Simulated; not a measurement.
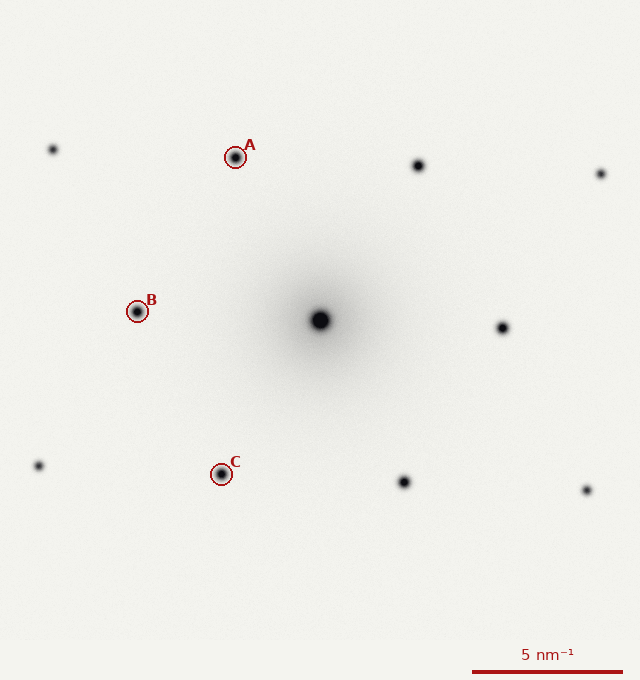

Simulated selected-area electron diffraction pattern (200 kV, kinematic approximation, thin crystal, B = 0.3 Å² for all atoms). The zone axis points towards the electron source and the pattern is seen from the source side.

Crystal: YbTl3, space group Pm-3m (No. 221), a = 4.613 Å. Structure: the input geometry of an electronic-structure calculation (not necessarily at equilibrium).

Spot A is indexed -2 2 0 and spot B -2 0 2.

### Index the other marked spot.

C = −A + B = 0 -2 2 (d = 1.631 Å).

### Give [uvw].

The cross product of A and B is parallel to [111]; every spot obeys hu + kv + lw = 0.

Cost: the calculation behind this (4 atoms in its input) took 6.6 s of wall time on 2 threads (processor not recorded). The program was a development build.
